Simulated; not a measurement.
Single-point calculation of Zr₅S₁₂ (part 1 of 2)

- system: Zr₅S₁₂ (slab, 17 atoms in the cell)
- method: DFT PBEsol, scalar-relativistic, plane waves, PAW, spin-polarised

The structure derives from an entry of the Crystallography Open Database. It belongs to a series of runs on one base structure; here: Zr vacancy. Figures and captions count atoms from 1; the log counts them from 0 in places.

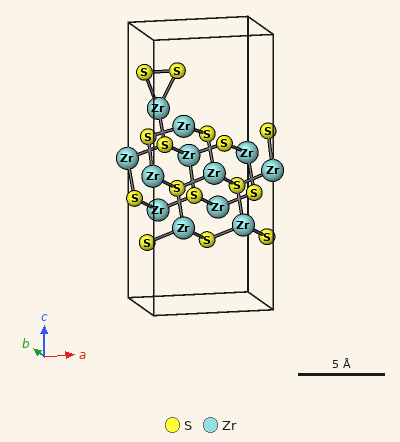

The input geometry (ball-and-stick view of the cell of the calculation, with the vacuum cut short, seen slightly off an axis). An atom can appear more than once, as a periodic image. Near neighbours in the periodic cell (some may lie outside the picture): S has 2 Zr at 2.38 to 2.55 Å; Zr has 5 S at 2.38 to 2.58 Å; S has 3 Zr at 2.41 to 2.62 Å; Zr has 6 S at 2.46 to 2.62 Å; S has 1 S at 1.99 Å and 1 Zr at 2.58 Å.

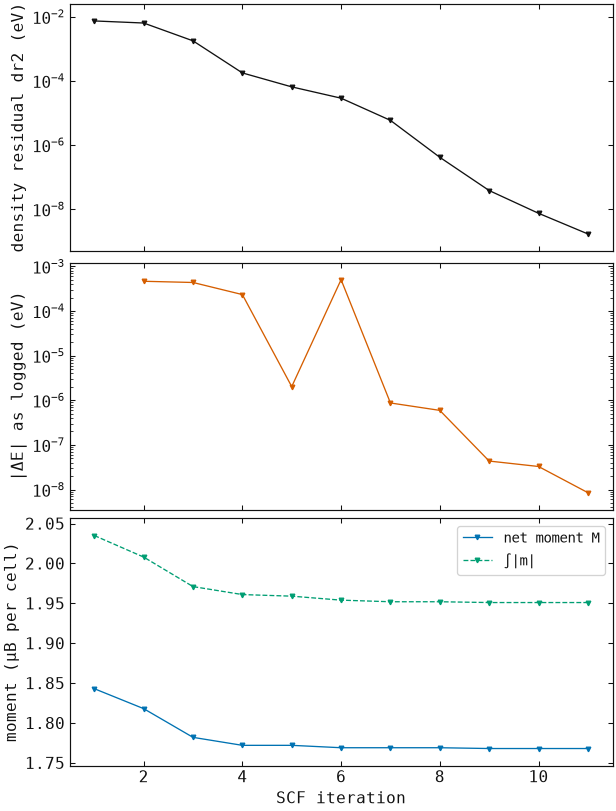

Convergence of the self-consistent field: density residual dr2, size of the energy change and magnetic moment against the SCF iteration. The residual falls at every step. The net moment stays at 1.8 μB per cell.

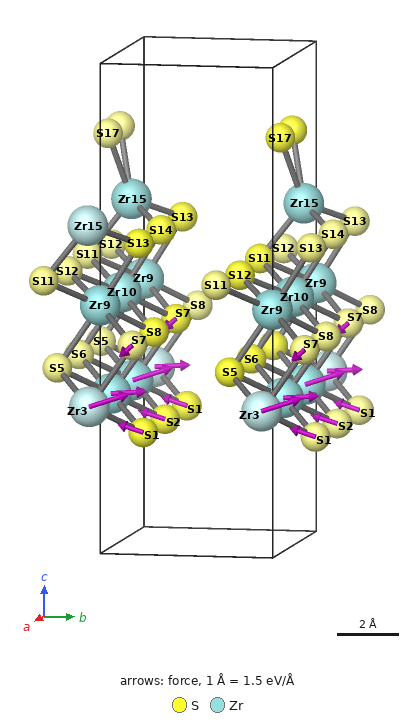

Forces on the atoms as pink arrows (ball-and-stick view of the cell of the calculation, with the vacuum cut short, seen slightly off an axis; neighbours outside the cell are drawn fainter; atoms are numbered from 1 in the order of the input); the smallest are left out. The largest act on Zr3 (2.18 eV/Å); Zr4 (1.84 eV/Å); S1, S2 (1.44 eV/Å); S7 (0.93 eV/Å). The geometry is not a stationary point of this energy.

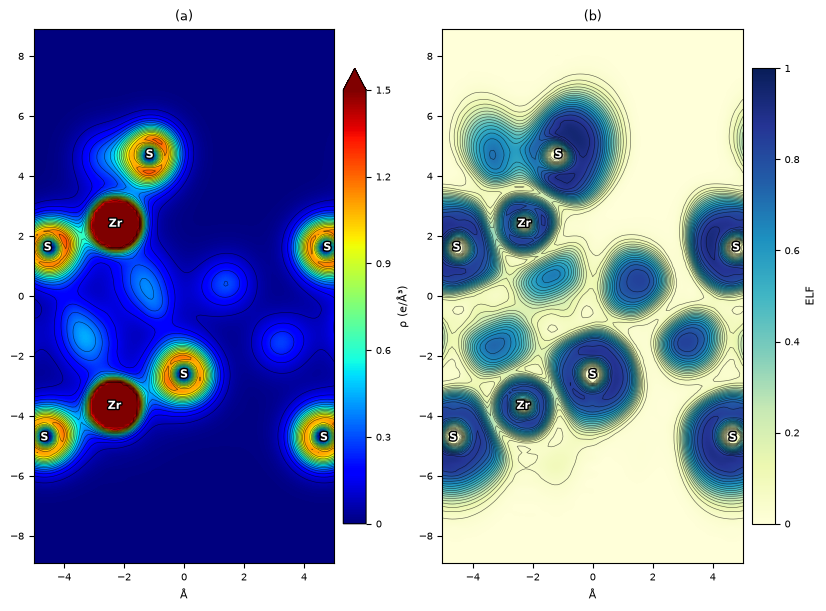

(a) valence charge density (pseudo); (b) ELF on the (110) plane of the calculation cell, a cut from vacuum to vacuum. Zr–S (2.38 Å): ρ at the midpoint is about 0.62 e/Å³; the ELF is about 0.45 at the midpoint. Zr–S (2.55 Å): the density is about 0.45 e/Å³ at the midpoint; the ELF is about 0.40 at the midpoint (no shared pair; the contact is polar). Zr–S (2.58 Å): ρ is about 0.42 e/Å³ halfway; the ELF is about 0.35 at the midpoint; a polar contact without a shared pair, in a metal. The density dies away to nearly zero in the vacuum. The strong features right at Zr lie inside the PAW spheres (semicore, d or f shells) and say nothing about bonding. The plotted fields are those of the smooth pseudo-waves, so they aren't physical inside the PAW spheres.

The input that produced these results follows, with the program's output.

### The input
```yaml
crystal:
  lattice:
    - [7.25999808, 0.0, 0.0]
    - [0.0, 5.85, 0.0]
    - [0.0, 0.0, 26.3831235774]
  atoms:
    - { symbol: S, position: [0.0, 0.2492, 0.3411271593] }
    - { symbol: S, position: [0.5, 0.2492, 0.3411271593] }
    - { symbol: Zr, position: [0.25, 0.0, 0.3808453695] }
    - { symbol: Zr, position: [0.75, 0.0, 0.3808453695] }
    - { symbol: S, position: [0.0, 0.7508, 0.4205635797] }
    - { symbol: S, position: [0.5, 0.7508, 0.4205635797] }
    - { symbol: S, position: [0.25, 0.2492, 0.4602817898] }
    - { symbol: S, position: [0.75, 0.2492, 0.4602817898] }
    - { symbol: Zr, position: [-0.0069209514, -0.0021894493, 0.5011877212] }
    - { symbol: Zr, position: [0.5069209514, -0.0021894493, 0.5011877212] }
    - { symbol: S, position: [0.25, 0.7358369088, 0.5395097484] }
    - { symbol: S, position: [0.75, 0.7475890457, 0.5352653583], spin: 0.2 }
    - { symbol: S, position: [0.003973055, 0.2251344159, 0.5813120682], spin: 0.14 }
    - { symbol: S, position: [0.496026945, 0.2251344159, 0.5813120682], spin: 0.14 }
    - { symbol: Zr, position: [0.25, -0.0091196645, 0.611053196] }
    - { symbol: S, position: [0.112621104, 0.8897584535, 0.6985481454], spin: 0.25 }
    - { symbol: S, position: [0.387378896, 0.8897584535, 0.6985481454], spin: 0.25 }
basis:
  ecutwfc: 420.0
  fft_grid_basis: typed
kpoints:
  mp_grid: { grid: [8, 10, 1] }
hamiltonian:
  xc: pbesol
  pseudopotentials: { kind: paw }
scf:
  occupations: { method: gaussian, width: 0.05 }
output:
  forces: true
  eigenvalues: true
  populations: true
  band_densities:
    - { e_range: [-2.0, -1.0] }
    - { e_range: [-1.0, -0.5] }
    - { e_range: [-0.5, -0.25] }
    - { e_range: [-0.25, 0.0] }
    - { e_range: [0.0, 0.25] }
    - { e_range: [0.25, 0.5] }
    - { e_range: [0.5, 1.0] }
    - { e_range: [1.0, 1.5] }
  band_residual_tolerance: 1.0e-05
  write_potential: true
  elf: true
  write_density: true
  volumetric_format: npy
efield:
  axis: 3
  dipole_correction: true
  ramp_width: 0.04
magnetization:
  spin_polarized: true
checkpoint:
  read: start.run
  write: ck
  compress: false
  write_wavefunctions: false
  write_every: 100000
```

Command:
```bash
dft run input.yaml --threads 4 --pin off --max-ram 8847MiB --backend cpu --events-out ev --progress --plain --runs-dir out
```

### Output
```
Warning: checkpoint.read: spin seed differs: saved de684d7776d9…, current 3cd1138a8bc7…; the loaded state replaces the seed-built initial guess (but the starting_ns of a DFT+U solve that opens without the state's occupation matrices), so the run may converge into the producing seed's basin, or, where the symmetry group that follows from this deck's starting moments and starting_ns does not hold the saved magnetisation, lose that magnetisation at its first build. Where atoms have moved since the state was saved, this difference can also decide whether moments are moved with them. A self-consistent run of this deck without the state starts from its starting moments and, under a DFT+U term, its starting_ns
Engine: dft, aarch64-unknown-linux-gnu
Pseudopotentials: kind: paw
Pseudopotential: S, paw, valence charge 6, recommended cutoff 420 eV (normal), S.paw
Pseudopotential: Zr, paw, valence charge 12, recommended cutoff 420 eV (normal), Zr.paw
Functional definition: PBEsol
  exchange = pbesol_x
  correlation = pbesol_c
Crystal: 17 atoms, lattice volume = 1120.517 Å³
Basis set: ecut = 420 eV, 21895 PW (Γ), exchange–correlation on 100×80×360 points (8 copies of the dense FFT grid, shifted against one another)
Bands: 84, of which v1, the nominal top of the filled ones, is band 66 counted from 1 (65 counted from 0)
Symmetry: 2 space group operations
k-points: 30 of 80 (time reversal used)
Non-local potential: S, projectors of the file, l = 0: 2, l = 1: 2, l = 2: 2
Non-local potential: Zr, projectors of the file, l = 0: 3, l = 1: 2, l = 2: 2, l = 3: 2
PAW form: soft (Blöchl's): semilocal exchange-correlation on the pseudo side does not see the compensation charge
PAW frozen core: S, regenerated for the run's functional, and the local potential with it (the file was generated under x = pbe(κ = 0.804, μ = 0.2195149727645171), c = pbe(β = 0.06672455060314922))
PAW frozen core: Zr, regenerated for the run's functional, and the local potential with it (the file was generated under x = pbe(κ = 0.804, μ = 0.2195149727645171), c = pbe(β = 0.06672455060314922))
PAW one-centre angular grid: S, 110 points (default); XC on 64 Gauss nodes
PAW one-centre angular grid: Zr, 590 points (default); XC on 64 Gauss nodes
Initial density: read from a saved state, or passed on in memory by an earlier SCF of this step, an earlier step, the calling program or the single point that the run made first
Stability of the state it starts from, as read at its close in the collinear treatment: not read negative (Ritz values of 1 − χ₀K, real part plus size of imaginary part, from 0.89 to 1.0, by its mixing steps under the symmetry group of the SCF that read it); its run was given moments
Starting moments: Σ|m| = 0.98 μB on 5 of 17 sites; this step starts from the density that it was given
Initial wavefunctions: pseudopotential atomic-orbital guess
Functional: x = pbesol(κ = 0.804, μ = 0.12345679012345678), c = pbesol(β = 0.046)
iter 1 solved again at ethr=6.32e-6 eV; its pass at ethr=3.10e-3 eV (dr2=8.34e-3 eV) is discarded
```

Time and hardware: a run of the calculation behind this (17 atoms in its input) needed 5.7 min of wall time on 4 threads of Arm Neoverse V1, with a peak memory of 4.8 GiB. The host was shared with other jobs. The program was a development build.
